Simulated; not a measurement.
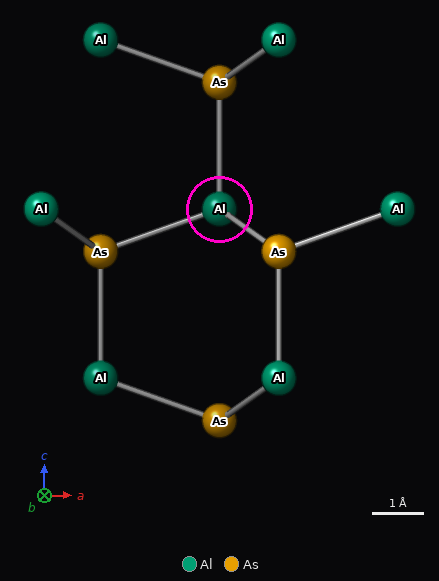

Perfect AlAs. The picture is a ball-and-stick view of the atoms within 4.6 Å of one point, in a slice 5.0 Å thick across the line of sight, seen along the b axis.

Level of theory: DFT PBE, scalar-relativistic, plane waves, PAW. Settings: plane-wave cutoff 420 eV; k-point mesh 2 × 2 × 2; occupations gaussian; smearing width 0.01 eV; mesh shifted by (0.5, 0.5, 0.5); no spin polarisation. The cell is small and the k-mesh coarse, so the numbers are rough. The axes drawn are those of the host's conventional cell.

An aluminium atom is replaced by indium at the ringed place, in charge state 0. The supercell has 48 sites, and the atoms are relaxed at the host's cell.

Q: Predict the relaxed surroundings of the defect.

A: In the host the Al atom has 4 As at 2.48 to 2.49 Å; the In atom ends with 4 As at 2.63 Å. Of the host's atoms, an arsenic atom moves furthest from its site, by 0.15 Å. Relaxing the atoms from the host's sites lowers the energy by 0.44 eV. At a tolerance of 0.02 Å the relaxed supercell has space group R3.

The relaxed defect, seen from the same direction:

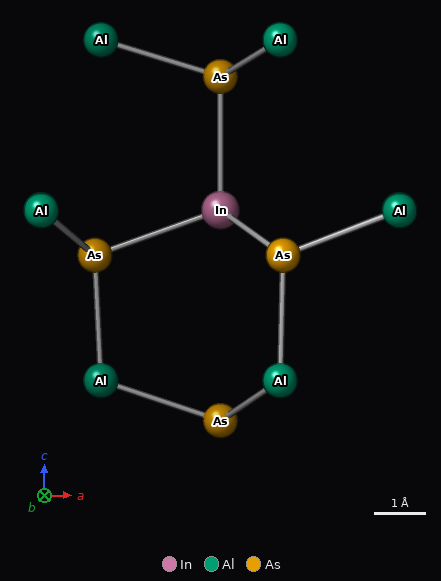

Wall times with 48 atoms in the input, where recorded: PBE single point, 35 s on 4 threads of Arm Neoverse V1; PBE relaxation, 2.6 min on 4 threads of AMD EPYC 7R43 (Zen 3). Each time covers all that its run computed. The machines were shared, so the times are rough. The program was a development build.
